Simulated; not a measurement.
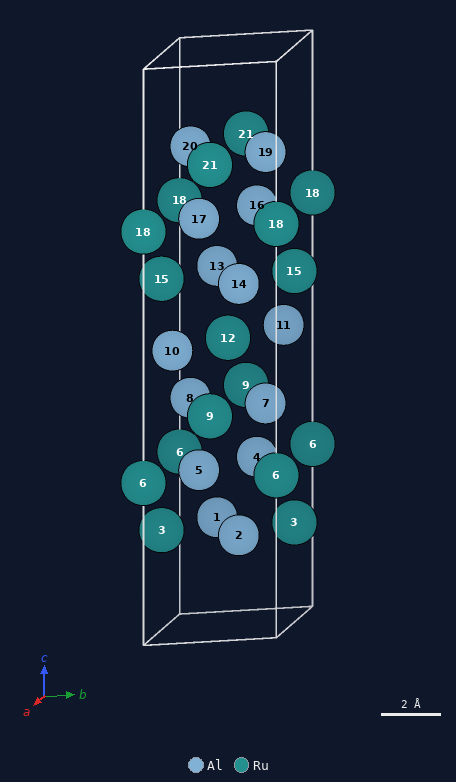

**Figure 1.** The input geometry (spheres-only view of the cell of the calculation, with the vacuum cut short, seen slightly off an axis; atoms are numbered from 1 in the order of the input). An atom can appear more than once, as a periodic image.

Geometry relaxation, with input and output: Al2Ru (part 1 of 3)

System: Al2Ru (slab, 21 atoms in the cell).
Method: DFT PBE, scalar-relativistic, plane waves, PAW, no spin polarisation.

The structure derives from a Materials Project entry. It belongs to a series of runs on one base structure; here: (0 0 1) slab, atoms relaxed. Figures and captions count atoms from 1; the log counts them from 0 in places.

Input file:
```yaml
crystal:
  lattice:
    - [4.6715837661, 0.0, 0.0]
    - [-2.2687706645, 4.0836717002, 0.0]
    - [0.0, 0.0, 28.253110097]
  atoms:
    - { symbol: Al, position: [0.1709883338, 0.3290116662, 0.2654575009] }
    - { symbol: Al, position: [0.8290116662, 0.6709883338, 0.2654575009] }
    - { symbol: Ru, position: [0.5, 0.0, 0.2654575009] }
    - { symbol: Al, position: [0.3290116662, 0.6709883338, 0.343638334] }
    - { symbol: Al, position: [0.6709883338, 0.3290116662, 0.343638334] }
    - { symbol: Ru, position: [0.0, 0.0, 0.343638334] }
    - { symbol: Al, position: [0.6709883338, 0.8290116662, 0.421819167] }
    - { symbol: Al, position: [0.3290116662, 0.1709883338, 0.421819167] }
    - { symbol: Ru, position: [0.0, 0.5, 0.421819167] }
    - { symbol: Al, position: [0.8290116662, 0.1709883338, 0.5] }
    - { symbol: Al, position: [0.1709883338, 0.8290116662, 0.5] }
    - { symbol: Ru, position: [0.5, 0.5, 0.5] }
    - { symbol: Al, position: [0.1709883338, 0.3290116662, 0.578180833] }
    - { symbol: Al, position: [0.8290116662, 0.6709883338, 0.578180833] }
    - { symbol: Ru, position: [0.5, 0.0, 0.578180833] }
    - { symbol: Al, position: [0.3290116662, 0.6709883338, 0.656361666] }
    - { symbol: Al, position: [0.6709883338, 0.3290116662, 0.656361666] }
    - { symbol: Ru, position: [0.0, 0.0, 0.656361666] }
    - { symbol: Al, position: [0.6709883338, 0.8290116662, 0.7345424991] }
    - { symbol: Al, position: [0.3290116662, 0.1709883338, 0.7345424991] }
    - { symbol: Ru, position: [0.0, 0.5, 0.7345424991] }
basis:
  ecutwfc: 420
kpoints:
  mp_grid: { grid: [9, 9, 1] }
hamiltonian:
  xc: pbe
scf:
  occupations: { method: gaussian, width: 0.05 }
output:
  forces: true
  eigenvalues: true
  write_density: true
  write_potential: true
  elf: true
  volumetric_format: npy
relax:
  adjacent_minimum: "off"
  f_tol: 0.02
  max_steps: 60
efield:
  axis: 3
  dipole_correction: true
  ramp_width: 0.04
```

Hardware: 2 threads of AMD EPYC (Zen 3), 189 GiB of memory available, shared host.

Launched with:
```bash
dft run input.yaml --threads 2 --pin off --max-ram 5120MiB --backend cpu --events-out ev --progress --plain --runs-dir out
```

The program's output:
```
Engine: dft, x86_64-unknown-linux-gnu
Pseudopotentials: kind: paw
Pseudopotential: Al, paw, valence charge 3, recommended cutoff 420 eV (normal), Al.paw
Pseudopotential: Ru, paw, valence charge 16, recommended cutoff 420 eV (normal), Ru.paw
Functional definition: PBE
  parameter kappa = 0.804
  parameter beta = 0.06672455060314922
  exchange = pbe_x(kappa = kappa, mu = beta*pi^2/3)
  correlation = pbe_c(beta = beta)
Crystal: 21 atoms, lattice volume = 538.991 Å³
Basis set: ecut = 420 eV, 10533 PW (Γ), exchange–correlation on 64×64×384 points (8 copies of the dense FFT grid, shifted against one another)
Bands: 98, of which v1, the nominal top of the filled ones, is band 77 counted from 1 (76 counted from 0)
Symmetry: 2 space group operations
k-points: 41 of 81
Non-local potential: Al, projectors of the file, l = 0: 2, l = 1: 2, l = 2: 1
Non-local potential: Ru, projectors of the file, l = 0: 3, l = 1: 2, l = 2: 2, l = 3: 1
PAW form: soft (Blöchl's): semilocal exchange-correlation on the pseudo side does not see the compensation charge
PAW one-centre angular grid: Al, 110 points (default); XC on 64 Gauss nodes
PAW one-centre angular grid: Ru, 590 points (default); XC on 64 Gauss nodes
Initial density: superposition of atomic densities (neutral atoms: chi_scale 0, normalization atom), corrected by the library's trained network
Initial wavefunctions: pseudopotential atomic-orbital guess
Functional: x = pbe(κ = 0.804, μ = 0.2195149727645171), c = pbe(β = 0.06672455060314922)
SCF iter   1: F=—  HF=-48685.718192 eV  |F-HF|=—  |Δ(HF+E_count)|=         —  Δρ=5.69e-3  dr2=3.14e-1  ethr=1.77e-3  p=-0.000 e·Å  D=-8.55e-14 V/Å  ΔV_dip=0.00 eV  dr2_dipole=6.73e-10  V_vac-E_F(+/−)=4.74/4.74 eV  ⟨swp⟩=8.8  Hψ=19757  notcnv=0  defer=160
efield: sawtooth ramp at fractional position 0.9800 (placed from the atoms, in the widest stretch of the axis that holds none; the zero of the levels goes with the place), width 0.0400; the density the first Hamiltonian is built on has a dipole p = -0.000 e·Å; the dipole correction subtracts the counter field D = -8.55e-14 V/Å, which shifts the + side's vacuum level by +0.00 eV against the − side's; the planar-averaged density in the ramp window peaks in size at 5.9e-5 e/Å³
preconditioner: auto → LDOS  [metal: Δε(μ)=0.003 eV  Ē_g=5.943 eV  σ=0.050 eV  W_gap=0.04  n_scr=108 (ndim 8)  ℏωp=15.8 eV  f_vac=0.391  D(μ)=7.48/eV (n_scr^D=32)  β→1.0]
SCF iter   2: F=—  HF=-48685.729458 eV  |F-HF|=—  |Δ(HF+E_count)|=   1.13e-2  Δρ=5.43e-3  dr2=4.21e-1  ethr=2.04e-4  p=-0.000 e·Å  D=-2.17e-6 V/Å  ΔV_dip=0.00 eV  dr2_dipole=1.46e-6  V_vac-E_F(+/−)=4.55/4.55 eV  ⟨swp⟩=2.4  Hψ=7221  notcnv=0  defer=553
SCF iter   3: F=—  HF=-48685.690845 eV  |F-HF|=—  |Δ(HF+E_count)|=   3.86e-2  Δρ=2.12e-3  dr2=6.29e-2  ethr=2.04e-4  p=-0.000 e·Å  D=-1.66e-6 V/Å  ΔV_dip=0.00 eV  dr2_dipole=9.73e-11  V_vac-E_F(+/−)=4.57/4.57 eV  ⟨swp⟩=2.0  Hψ=5539  notcnv=0  defer=553
SCF iter   4: F=—  HF=-48685.684584 eV  |F-HF|=—  |Δ(HF+E_count)|=   6.26e-3  Δρ=1.30e-3  dr2=2.27e-2  ethr=4.09e-5  p=-0.000 e·Å  D=-2.12e-6 V/Å  ΔV_dip=0.00 eV  dr2_dipole=4.88e-9  V_vac-E_F(+/−)=4.54/4.54 eV  ⟨swp⟩=3.0  Hψ=6401  notcnv=0  defer=553
SCF iter   5: F=—  HF=-48685.682660 eV  |F-HF|=—  |Δ(HF+E_count)|=   1.92e-3  Δρ=4.01e-4  dr2=3.57e-3  ethr=1.48e-5  p=-0.000 e·Å  D=-1.89e-6 V/Å  ΔV_dip=0.00 eV  dr2_dipole=5.44e-9  V_vac-E_F(+/−)=4.52/4.52 eV  ⟨swp⟩=1.8  Hψ=4792  notcnv=0  defer=551
SCF iter   6: F=—  HF=-48685.683344 eV  |F-HF|=—  |Δ(HF+E_count)|=   6.84e-4  Δρ=3.34e-4  dr2=1.39e-3  ethr=2.32e-6  p=-0.000 e·Å  D=-1.16e-6 V/Å  ΔV_dip=0.00 eV  dr2_dipole=2.06e-9  V_vac-E_F(+/−)=4.49/4.49 eV  ⟨swp⟩=2.2  Hψ=5260  notcnv=0  defer=551
SCF iter   7: F=—  HF=-48685.683274 eV  |F-HF|=—  |Δ(HF+E_count)|=   6.96e-5  Δρ=2.04e-4  dr2=3.48e-4  ethr=9.06e-7  p=-0.000 e·Å  D=-7.66e-7 V/Å  ΔV_dip=0.00 eV  dr2_dipole=1.63e-9  V_vac-E_F(+/−)=4.48/4.48 eV  ⟨swp⟩=2.0  Hψ=4806  notcnv=0  defer=551
SCF iter   8: F=—  HF=-48685.683274 eV  |F-HF|=—  |Δ(HF+E_count)|=   4.24e-7  Δρ=6.15e-5  dr2=2.04e-5  ethr=2.26e-7  p=-0.000 e·Å  D=-4.49e-7 V/Å  ΔV_dip=0.00 eV  dr2_dipole=4.03e-10  V_vac-E_F(+/−)=4.47/4.47 eV  ⟨swp⟩=2.2  Hψ=4687  notcnv=0  defer=551
SCF iter   9: F=-48685.683287 eV  HF=-48685.683287 eV  |F-HF|=9.61e-7  |Δ(HF+E_count)|=   1.22e-5  Δρ=1.88e-5  dr2=4.31e-6  ethr=6.49e-9  p=-0.000 e·Å  D=-2.63e-7 V/Å  ΔV_dip=0.00 eV  dr2_dipole=8.21e-15  V_vac-E_F(+/−)=4.47/4.47 eV  ⟨swp⟩=27.2  Hψ=43812  notcnv=0
SCF 1 converged in 9 iterations: F = -48685.683287 eV  dr2 = 4.31e-6
  Residual-converged pass: ⟨swp⟩=1.0  Hψ=4184  notcnv=0  max |occ|·‖R‖ = 7.0e-9 eV (tolerance 1.0e-8 eV)  dr2=4.31e-6  dr2_onsite=3.33e-8  max |Δocc| = 2.7e-10
  greatest PAW one-centre occupation: 0.999 electrons in one spin orbital (limit 2), on the Ru atom at site 20 (counted from 0), in its partial waves of l = 0
relax step   1: F+E_penalty+E_count = -48685.68328747 eV  Δ(F+E_penalty+E_count) = +0.000e0 eV  max|allowed force component| = 1.240e0 eV/Å  Δτ_max = 0.0000 Å  (9 SCF iters, dr2 threshold 1.00e-5 eV, accepted)
Initial density: handed on by an earlier stage of this run
Initial wavefunctions: those handed on with the density
iter 1 solved again at ethr=4.15e-4 eV; its pass at ethr=3.10e-3 eV (dr2=6.39e-1 eV) is discarded
SCF iter   1: F=—  HF=-48685.824773 eV  |F-HF|=—  |Δ(HF+E_count)|=         —  Δρ=7.60e-3  dr2=6.08e-1  ethr=4.15e-4  p=-0.000 e·Å  D=-2.63e-7 V/Å  ΔV_dip=0.00 eV  dr2_dipole=3.62e-10  V_vac-E_F(+/−)=4.63/4.63 eV  ⟨swp⟩=1.9  Hψ=13804  notcnv=0  defer=559
efield: sawtooth ramp at fractional position 0.9800 (handed on by an earlier solve), width 0.0400; the density the first Hamiltonian is built on has a dipole p = -0.000 e·Å; the dipole correction subtracts the counter field D = -2.63e-7 V/Å, which shifts the + side's vacuum level by +0.00 eV against the − side's; the planar-averaged density in the ramp window peaks in size at 1.1e-6 e/Å³
preconditioner: auto → LDOS  [metal: Δε(μ)=0.031 eV  Ē_g=5.929 eV  σ=0.050 eV  W_gap=0.33  n_scr=108 (ndim 8)  ℏωp=15.8 eV  f_vac=0.391  D(μ)=7.75/eV (n_scr^D=40)  β→1.0]
SCF iter   2: F=—  HF=-48685.771995 eV  |F-HF|=—  |Δ(HF+E_count)|=   5.28e-2  Δρ=3.85e-3  dr2=1.02e-1  ethr=3.95e-4  p=-0.000 e·Å  D=-3.38e-7 V/Å  ΔV_dip=0.00 eV  dr2_dipole=8.58e-16  V_vac-E_F(+/−)=4.52/4.52 eV  ⟨swp⟩=2.4  Hψ=6034  notcnv=0  defer=562
SCF iter   3: F=—  HF=-48685.764994 eV  |F-HF|=—  |Δ(HF+E_count)|=   7.00e-3  Δρ=2.91e-3  dr2=9.47e-2  ethr=6.60e-5  p=0.000 e·Å  D=1.51e-8 V/Å  ΔV_dip=-0.00 eV  dr2_dipole=2.63e-10  V_vac-E_F(+/−)=4.50/4.50 eV  ⟨swp⟩=2.4  Hψ=6065  notcnv=0  defer=564
SCF iter   4: F=—  HF=-48685.759213 eV  |F-HF|=—  |Δ(HF+E_count)|=   5.78e-3  Δρ=1.16e-3  dr2=1.39e-2  ethr=6.15e-5  p=0.000 e·Å  D=6.99e-8 V/Å  ΔV_dip=-0.00 eV  dr2_dipole=2.85e-11  V_vac-E_F(+/−)=4.49/4.49 eV  ⟨swp⟩=2.1  Hψ=5248  notcnv=0  defer=566
SCF iter   5: F=—  HF=-48685.757585 eV  |F-HF|=—  |Δ(HF+E_count)|=   1.63e-3  Δρ=2.97e-4  dr2=7.28e-4  ethr=9.02e-6  p=0.000 e·Å  D=3.00e-8 V/Å  ΔV_dip=-0.00 eV  dr2_dipole=3.94e-11  V_vac-E_F(+/−)=4.49/4.49 eV  ⟨swp⟩=2.0  Hψ=5309  notcnv=0  defer=566
SCF iter   6: F=—  HF=-48685.757577 eV  |F-HF|=—  |Δ(HF+E_count)|=   7.71e-6  Δρ=1.69e-4  dr2=3.02e-4  ethr=4.73e-7  p=0.000 e·Å  D=1.66e-8 V/Å  ΔV_dip=-0.00 eV  dr2_dipole=1.55e-12  V_vac-E_F(+/−)=4.49/4.49 eV  ⟨swp⟩=2.5  Hψ=6090  notcnv=0  defer=566
SCF iter   7: F=-48685.757563 eV  HF=-48685.757593 eV  |F-HF|=3.06e-5  |Δ(HF+E_count)|=   1.62e-5  Δρ=9.52e-5  dr2=8.34e-5  ethr=6.24e-8  p=0.000 e·Å  D=1.33e-8 V/Å  ΔV_dip=-0.00 eV  dr2_dipole=7.37e-13  V_vac-E_F(+/−)=4.48/4.48 eV  ⟨swp⟩=25.4  Hψ=48135  notcnv=0
SCF 2 converged in 7 iterations: F = -48685.757563 eV  dr2 = 8.34e-5
relax step   2: F+E_penalty+E_count = -48685.75756257 eV  Δ(F+E_penalty+E_count) = -7.428e-2 eV  max|allowed force component| = 1.167e0 eV/Å  Δτ_max = 0.1608 Å  (7 SCF iters, dr2 threshold 9.61e-5 eV, accepted)
SCF iter   1: F=—  HF=-48685.898156 eV  |F-HF|=—  |Δ(HF+E_count)|=         —  Δρ=3.68e-3  dr2=5.36e-2  ethr=7.20e-4  p=0.000 e·Å  D=1.33e-8 V/Å  ΔV_dip=-0.00 eV  dr2_dipole=2.91e-10  V_vac-E_F(+/−)=4.45/4.45 eV  ⟨swp⟩=3.4  Hψ=7642  notcnv=0  defer=566
efield: sawtooth ramp at fractional position 0.9800 (handed on by an earlier solve), width 0.0400; the density the first Hamiltonian is built on has a dipole p = 0.000 e·Å; the dipole correction subtracts the counter field D = 1.33e-8 V/Å, which shifts the + side's vacuum level by -0.00 eV against the − side's; the planar-averaged density in the ramp window peaks in size at 1.4e-6 e/Å³
preconditioner: auto → LDOS  [metal: Δε(μ)=0.019 eV  Ē_g=5.908 eV  σ=0.050 eV  W_gap=0.20  n_scr=108 (ndim 8)  ℏωp=15.8 eV  f_vac=0.391  D(μ)=7.88/eV (n_scr^D=44)  β→1.0]
SCF iter   2: F=—  HF=-48685.888670 eV  |F-HF|=—  |Δ(HF+E_count)|=   9.49e-3  Δρ=1.41e-3  dr2=2.10e-2  ethr=3.48e-5  p=-0.000 e·Å  D=-3.21e-8 V/Å  ΔV_dip=0.00 eV  dr2_dipole=8.20e-13  V_vac-E_F(+/−)=4.48/4.48 eV  ⟨swp⟩=3.0  Hψ=9001  notcnv=0  defer=566
SCF iter   3: F=—  HF=-48685.886705 eV  |F-HF|=—  |Δ(HF+E_count)|=   1.97e-3  Δρ=1.00e-3  dr2=1.05e-2  ethr=1.37e-5  p=-0.000 e·Å  D=-2.71e-8 V/Å  ΔV_dip=0.00 eV  dr2_dipole=1.52e-10  V_vac-E_F(+/−)=4.48/4.48 eV  ⟨swp⟩=2.0  Hψ=5708  notcnv=0  defer=566
SCF iter   4: F=—  HF=-48685.886131 eV  |F-HF|=—  |Δ(HF+E_count)|=   5.74e-4  Δρ=6.85e-4  dr2=5.19e-3  ethr=6.80e-6  p=-0.000 e·Å  D=-2.99e-8 V/Å  ΔV_dip=0.00 eV  dr2_dipole=6.47e-12  V_vac-E_F(+/−)=4.48/4.48 eV  ⟨swp⟩=2.2  Hψ=5256  notcnv=0  defer=566
SCF iter   5: F=—  HF=-48685.885804 eV  |F-HF|=—  |Δ(HF+E_count)|=   3.26e-4  Δρ=3.19e-4  dr2=1.03e-3  ethr=3.37e-6  p=-0.000 e·Å  D=-6.30e-8 V/Å  ΔV_dip=0.00 eV  dr2_dipole=1.99e-11  V_vac-E_F(+/−)=4.48/4.48 eV  ⟨swp⟩=1.8  Hψ=3848  notcnv=0  defer=566
SCF iter   6: F=—  HF=-48685.885702 eV  |F-HF|=—  |Δ(HF+E_count)|=   1.02e-4  Δρ=1.14e-4  dr2=1.51e-4  ethr=6.71e-7  p=-0.000 e·Å  D=-4.78e-8 V/Å  ΔV_dip=0.00 eV  dr2_dipole=6.31e-12  V_vac-E_F(+/−)=4.48/4.48 eV  ⟨swp⟩=2.0  Hψ=5103  notcnv=0  defer=566
SCF iter   7: F=-48685.885697 eV  HF=-48685.885699 eV  |F-HF|=2.49e-6  |Δ(HF+E_count)|=   2.81e-6  Δρ=3.05e-5  dr2=9.30e-6  ethr=5.53e-8  p=-0.000 e·Å  D=-6.53e-8 V/Å  ΔV_dip=0.00 eV  dr2_dipole=2.16e-12  V_vac-E_F(+/−)=4.48/4.48 eV  ⟨swp⟩=24.0  Hψ=46059  notcnv=0
SCF 3 converged in 7 iterations: F = -48685.885697 eV  dr2 = 9.30e-6
relax step   3: F+E_penalty+E_count = -48685.88569666 eV  Δ(F+E_penalty+E_count) = -1.281e-1 eV  max|allowed force component| = 1.731e-1 eV/Å  Δτ_max = 0.0753 Å  (7 SCF iters, dr2 threshold 8.52e-5 eV, accepted)
```

The PBE relaxation behind this (21 atoms in its input) needed 36 min of wall time on 2 threads of AMD EPYC (Zen 3). The machine was shared, so the time is rough. The program was a development build.
